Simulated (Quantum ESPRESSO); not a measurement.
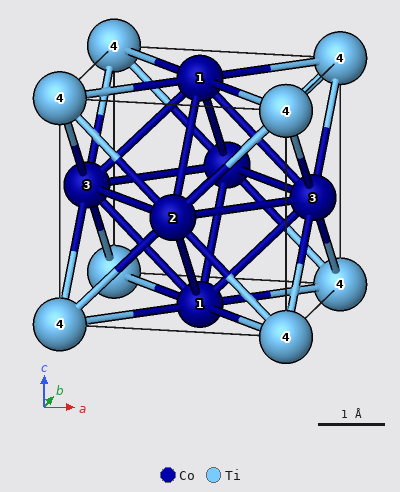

Fig. 1: The input geometry (ball-and-stick view of the cell of the calculation, seen slightly off an axis; atoms are numbered from 1 in the order of the input). An atom can appear more than once, as a periodic image.

# Run report: TiCo₃, relaxation of cell and atoms (part 1 of 2)

System: TiCo₃ (Pm-3m, 4 atoms in the cell).
Method: Kohn-Sham DFT of a periodic cell, PBEsol, GBRV 1.5 PBEsol, spin-polarised (Quantum ESPRESSO 7.5).

The structure derives from an entry of the Crystallography Open Database.

The program's output:
```
This program is part of the open-source Quantum ESPRESSO suite
     for quantum simulation of materials; please cite
         "P. Giannozzi et al., J. Phys.:Condens. Matter 21 395502 (2009);
         "P. Giannozzi et al., J. Phys.:Condens. Matter 29 465901 (2017);
         "P. Giannozzi et al., J. Chem. Phys. 152 154105 (2020);
          URL
     in publications or presentations arising from this work. More details at

     Message from routine setup:
     using ibrav=0 with symmetry is DISCOURAGED, use correct ibrav instead

     K-points division:     npool     =       2
     Subspace diagonalization in iterative solution of the eigenvalue problem:
     a serial algorithm will be used

     G-vector sticks info
     --------------------
     sticks:   dense  smooth     PW     G-vecs:    dense   smooth      PW
     Sum        1877     933    285                60941    21247    3575

     Using Slab Decomposition

     bravais-lattice index     =            0
     lattice parameter (alat)  =       6.7482  a.u.
     unit-cell volume          =     307.3025 (a.u.)^3
     number of atoms/cell      =            4
     number of atomic types    =            2
     number of electrons       =        63.00
     number of Kohn-Sham states=           45
     kinetic-energy cutoff     =      64.0000  Ry
     charge density cutoff     =     515.0000  Ry
     scf convergence threshold =      8.0E-10
     mixing beta               =       0.3000
     number of iterations used =            8  plain     mixing
     energy convergence thresh.=      1.0E-05
     force convergence thresh. =      4.0E-04
     press convergence thresh. =      3.0E-01
     Exchange-correlation= SLA  PW   PSX  PSC
                           (   1   4  10   8   0   0   0)
     nstep                     =           40

     celldm(1)=   6.748212  celldm(2)=   0.000000  celldm(3)=   0.000000
     celldm(4)=   0.000000  celldm(5)=   0.000000  celldm(6)=   0.000000

     crystal axes: (cart. coord. in units of alat)
               a(1) = (   1.000000   0.000000   0.000000 )
               a(2) = (   0.000000   1.000000   0.000000 )
               a(3) = (   0.000000   0.000000   1.000000 )

     reciprocal axes: (cart. coord. in units 2 pi/alat)
               b(1) = (  1.000000  0.000000  0.000000 )
               b(2) = (  0.000000  1.000000  0.000000 )
               b(3) = (  0.000000  0.000000  1.000000 )

     PseudoPot. # 1 for Co read from file:
     co_pbesol_v1.2.uspp.F.UPF
     Pseudo is Ultrasoft + core correction, Zval = 17.0
     Generated by new atomic code, or converted to UPF format
     Using radial grid of  863 points,  6 beta functions with:
                l(1) =   0
                l(2) =   0
                l(3) =   1
                l(4) =   1
                l(5) =   2
                l(6) =   2
     Q(r) pseudized with  8 coefficients,  rinner =    1.200   1.200   1.200
                                                       1.200   1.200

     PseudoPot. # 2 for Ti read from file:
     ti_pbesol_v1.4.uspp.F.UPF
     Pseudo is Ultrasoft + core correction, Zval = 12.0
     Generated by new atomic code, or converted to UPF format
     Using radial grid of  851 points,  6 beta functions with:
                l(1) =   0
                l(2) =   0
                l(3) =   1
                l(4) =   1
                l(5) =   2
                l(6) =   2
     Q(r) pseudized with  6 coefficients,  rinner =    1.000   1.000   1.000
                                                       1.000   1.000

     atomic species   valence    mass     pseudopotential
     Co               17.00    58.93320     Co( 1.00)
     Ti               12.00    47.86700     Ti( 1.00)

     Starting magnetic structure
     atomic species   magnetization
     Co              0.118
     Ti              0.083

     48 Sym. Ops., with inversion, found

   Cartesian axes

     site n.     atom                  positions (alat units)
         1        Co     tau(   1) = (   0.5000000   0.5000000   0.0000000  )
         2        Co     tau(   2) = (   0.5000000   0.0000000   0.5000000  )
         3        Co     tau(   3) = (   0.0000000   0.5000000   0.5000000  )
         4        Ti     tau(   4) = (   0.0000000   0.0000000   0.0000000  )

     number of k points=    10  Fermi-Dirac smearing, width (Ry)=  0.0037
                       cart. coord. in units 2pi/alat
        k(    1) = (   0.0000000   0.0000000   0.0000000), wk =   0.0156250
        k(    2) = (   0.0000000   0.0000000   0.2500000), wk =   0.0937500
        k(    3) = (   0.0000000   0.0000000  -0.5000000), wk =   0.0468750
        k(    4) = (   0.0000000   0.2500000   0.2500000), wk =   0.1875000
        k(    5) = (   0.0000000   0.2500000  -0.5000000), wk =   0.1875000
        k(    6) = (   0.0000000  -0.5000000  -0.5000000), wk =   0.0468750
        k(    7) = (   0.2500000   0.2500000   0.2500000), wk =   0.1250000
        k(    8) = (   0.2500000   0.2500000  -0.5000000), wk =   0.1875000
        k(    9) = (   0.2500000  -0.5000000  -0.5000000), wk =   0.0937500
        k(   10) = (  -0.5000000  -0.5000000  -0.5000000), wk =   0.0156250

     Dense  grid:    60941 G-vectors     FFT dimensions: (  50,  50,  50)

     Smooth grid:    21247 G-vectors     FFT dimensions: (  36,  36,  36)

     Check: negative core charge=   -0.000014
     Generating pointlists ...
     new r_m :   0.2917 (alat units)  1.9683 (a.u.) for type    1
     new r_m :   0.2917 (alat units)  1.9683 (a.u.) for type    2

     Initial potential from superposition of free atoms

     starting charge      58.9999, renormalised to      63.0000

     negative rho (up, down):  6.074E-04 5.152E-04
     Starting wfcs are   49 randomized atomic wfcs

     Self-consistent Calculation

     iteration #  1     ecut=    64.00 Ry     beta= 0.30
     Davidson diagonalization with overlap
     ethr =  1.00E-02,  avg # of iterations =  3.6

     negative rho (up, down):  3.633E-05 1.720E-05

     total energy              =    -988.73359048 Ry
     estimated scf accuracy    <      74.84259338 Ry

     total magnetization       =     1.56 Bohr mag/cell
     absolute magnetization    =     1.64 Bohr mag/cell

     iteration #  2     ecut=    64.00 Ry     beta= 0.30
     Davidson diagonalization with overlap
     ethr =  1.00E-02,  avg # of iterations =  3.1

     negative rho (up, down):  8.388E-05 6.655E-05

     total energy              =   -1012.77832158 Ry
     estimated scf accuracy    <      46.56207372 Ry

     total magnetization       =     0.36 Bohr mag/cell
     absolute magnetization    =     0.48 Bohr mag/cell

     iteration #  3     ecut=    64.00 Ry     beta= 0.30
     Davidson diagonalization with overlap
     ethr =  1.00E-02,  avg # of iterations =  2.0

     negative rho (up, down):  9.115E-05 7.410E-05

     total energy              =   -1015.63114576 Ry
     estimated scf accuracy    <       6.78959103 Ry

     total magnetization       =     1.84 Bohr mag/cell
     absolute magnetization    =     2.18 Bohr mag/cell

     iteration #  4     ecut=    64.00 Ry     beta= 0.30
     Davidson diagonalization with overlap
     ethr =  1.00E-02,  avg # of iterations =  1.2

     negative rho (up, down):  3.100E-04 2.909E-04

     total energy              =   -1013.73787384 Ry
     estimated scf accuracy    <       5.95096301 Ry

     total magnetization       =     1.84 Bohr mag/cell
     absolute magnetization    =     2.22 Bohr mag/cell

     iteration #  5     ecut=    64.00 Ry     beta= 0.30
     Davidson diagonalization with overlap
     ethr =  9.45E-03,  avg # of iterations =  2.3

     negative rho (up, down):  4.616E-04 4.011E-04

     total energy              =   -1013.61953562 Ry
     estimated scf accuracy    <       1.59726400 Ry

     total magnetization       =     2.07 Bohr mag/cell
     absolute magnetization    =     2.67 Bohr mag/cell

     iteration #  6     ecut=    64.00 Ry     beta= 0.30
     Davidson diagonalization with overlap
     ethr =  2.54E-03,  avg # of iterations =  2.0

     negative rho (up, down):  1.844E-04 1.760E-04

     total energy              =   -1013.23381182 Ry
     estimated scf accuracy    <       8.60591246 Ry

     total magnetization       =     3.00 Bohr mag/cell
     absolute magnetization    =     3.17 Bohr mag/cell

     iteration #  7     ecut=    64.00 Ry     beta= 0.30
     Davidson diagonalization with overlap
     ethr =  2.54E-03,  avg # of iterations =  1.2

     negative rho (up, down):  1.864E-04 1.782E-04

     total energy              =   -1014.06953283 Ry
     estimated scf accuracy    <       0.33440568 Ry

     total magnetization       =     2.31 Bohr mag/cell
     absolute magnetization    =     2.81 Bohr mag/cell

     iteration #  8     ecut=    64.00 Ry     beta= 0.30
     Davidson diagonalization with overlap
     ethr =  5.31E-04,  avg # of iterations =  1.0

     negative rho (up, down):  2.281E-04 1.918E-04

     total energy              =   -1014.02919995 Ry
     estimated scf accuracy    <       0.22937172 Ry

     total magnetization       =     2.30 Bohr mag/cell
     absolute magnetization    =     2.82 Bohr mag/cell

     iteration #  9     ecut=    64.00 Ry     beta= 0.30
     Davidson diagonalization with overlap
     ethr =  3.64E-04,  avg # of iterations =  1.4

     negative rho (up, down):  2.285E-04 1.822E-04

     total energy              =   -1014.05247611 Ry
     estimated scf accuracy    <       0.01292493 Ry

     total magnetization       =     2.16 Bohr mag/cell
     absolute magnetization    =     2.94 Bohr mag/cell

     iteration # 10     ecut=    64.00 Ry     beta= 0.30
     Davidson diagonalization with overlap
     ethr =  2.05E-05,  avg # of iterations =  3.2

     negative rho (up, down):  2.695E-04 1.890E-04

     total energy              =   -1014.02244340 Ry
     estimated scf accuracy    <       0.30338632 Ry

     total magnetization       =     1.93 Bohr mag/cell
     absolute magnetization    =     2.75 Bohr mag/cell

[... 70 further cycles ...]
     iteration #  9     ecut=    64.00 Ry     beta= 0.30
     Davidson diagonalization with overlap
     ethr =  1.75E-06,  avg # of iterations =  2.9

     negative rho (up, down):  2.616E-04 2.616E-04

     total energy              =   -1014.03552591 Ry
     estimated scf accuracy    <       0.00693225 Ry

     total magnetization       =    -0.00 Bohr mag/cell
     absolute magnetization    =     0.00 Bohr mag/cell

     iteration # 10     ecut=    64.00 Ry     beta= 0.30
     Davidson diagonalization with overlap
     ethr =  1.75E-06,  avg # of iterations =  1.8

     negative rho (up, down):  2.563E-04 2.563E-04

     total energy              =   -1014.03545326 Ry
     estimated scf accuracy    <       0.00253536 Ry

     total magnetization       =    -0.00 Bohr mag/cell
     absolute magnetization    =     0.00 Bohr mag/cell

     iteration # 11     ecut=    64.00 Ry     beta= 0.30
     Davidson diagonalization with overlap
     ethr =  1.75E-06,  avg # of iterations =  1.0

     negative rho (up, down):  2.449E-04 2.449E-04

     total energy              =   -1014.03533047 Ry
     estimated scf accuracy    <       0.00064185 Ry

     total magnetization       =    -0.00 Bohr mag/cell
     absolute magnetization    =     0.00 Bohr mag/cell

     iteration # 12     ecut=    64.00 Ry     beta= 0.30
     Davidson diagonalization with overlap
     ethr =  1.02E-06,  avg # of iterations =  1.4

     negative rho (up, down):  2.502E-04 2.502E-04

     total energy              =   -1014.03543388 Ry
     estimated scf accuracy    <       0.00022963 Ry

     total magnetization       =    -0.00 Bohr mag/cell
     absolute magnetization    =     0.00 Bohr mag/cell

     iteration # 13     ecut=    64.00 Ry     beta= 0.30
     Davidson diagonalization with overlap
     ethr =  3.64E-07,  avg # of iterations =  1.0

     negative rho (up, down):  2.512E-04 2.512E-04

     total energy              =   -1014.03544634 Ry
     estimated scf accuracy    <       0.00001365 Ry

     total magnetization       =    -0.00 Bohr mag/cell
     absolute magnetization    =     0.00 Bohr mag/cell

     iteration # 14     ecut=    64.00 Ry     beta= 0.30
     Davidson diagonalization with overlap
     ethr =  2.17E-08,  avg # of iterations =  1.2

     negative rho (up, down):  2.509E-04 2.509E-04

     total energy              =   -1014.03544742 Ry
     estimated scf accuracy    <       0.00000019 Ry

     total magnetization       =    -0.00 Bohr mag/cell
     absolute magnetization    =     0.00 Bohr mag/cell

     iteration # 15     ecut=    64.00 Ry     beta= 0.30
     Davidson diagonalization with overlap
     ethr =  3.05E-10,  avg # of iterations =  2.0

     negative rho (up, down):  2.509E-04 2.509E-04

     total energy              =   -1014.03544745 Ry
     estimated scf accuracy    <          6.8E-09 Ry

     total magnetization       =    -0.00 Bohr mag/cell
     absolute magnetization    =     0.00 Bohr mag/cell

     iteration # 16     ecut=    64.00 Ry     beta= 0.30
     Davidson diagonalization with overlap
     ethr =  1.09E-11,  avg # of iterations =  1.4

     negative rho (up, down):  2.508E-04 2.508E-04

     total energy              =   -1014.03544745 Ry
     estimated scf accuracy    <          6.4E-10 Ry

     total magnetization       =    -0.00 Bohr mag/cell
     absolute magnetization    =     0.00 Bohr mag/cell

     iteration # 17     ecut=    64.00 Ry     beta= 0.30
     Davidson diagonalization with overlap
     ethr =  1.02E-12,  avg # of iterations =  1.8

     negative rho (up, down):  2.508E-04 2.508E-04

     total energy              =   -1014.03544745 Ry
     estimated scf accuracy    <          1.2E-11 Ry

     total magnetization       =    -0.00 Bohr mag/cell
     absolute magnetization    =     0.00 Bohr mag/cell

     iteration # 18     ecut=    64.00 Ry     beta= 0.30
     Davidson diagonalization with overlap
     ethr =  1.00E-13,  avg # of iterations =  1.1

     negative rho (up, down):  2.508E-04 2.508E-04

     Magnetic moment per site  (integrated on atomic sphere of radius R)
     atom   1 (R=0.279)  charge= 15.6283  magn= -0.0000
     atom   2 (R=0.279)  charge= 15.6283  magn= -0.0000
     atom   3 (R=0.279)  charge= 15.6283  magn= -0.0000
     atom   4 (R=0.279)  charge=  9.8903  magn=  0.0000

     End of self-consistent calculation

 ------ SPIN UP ------------

          k = 0.0000 0.0000 0.0000 (  2373 PWs)   bands (ev):

   -74.0256 -73.9490 -73.9490 -37.5780 -37.5780 -37.5780 -37.3852 -37.3852
   -37.3852 -37.2914 -37.2914 -37.2914 -35.2965 -11.7143 -11.7143 -11.7143
    11.9283  15.5094  15.5094  15.9907  16.4654  16.4654  16.4654  19.0812
    19.0812  19.0812  20.4489  20.4489  21.1035  21.3844  21.3844  21.3844
    23.4960  23.4960  24.1867  24.1867  24.1867  24.6055  24.6055  24.6055
    33.3301  33.6397  33.6397  35.3639  35.3639

          k = 0.0000 0.0000 0.2596 (  2373 PWs)   bands (ev):

   -74.0158 -73.9587 -73.9490 -37.5549 -37.5549 -37.5445 -37.3934 -37.3934
   -37.3873 -37.3424 -37.3062 -37.3062 -35.2775 -11.7716 -11.7186 -11.7186
    12.8288  15.8243  16.0655  16.3787  16.7966  16.8918  16.8918  18.6793
    19.3201  19.3201  20.0640  20.0844  20.0844  20.4786  20.7256  21.2410
    21.3853  22.7692  22.7692  23.1205  23.8354  24.5455  27.2809  27.2809
    32.9887  33.2035  34.4433  34.4433  34.6766

          k = 0.0000 0.0000-0.5191 (  2392 PWs)   bands (ev):
```

Time and hardware: the PBEsol cell relaxation behind this (4 atoms in its input) took 3.6 min on 2 MPI ranks of Arm Neoverse V2. The command was `OMP_NUM_THREADS=1 mpirun -n 2 pw.x -nk 2 -in pw.in > pw.out`. The host was shared, so the time is rough.
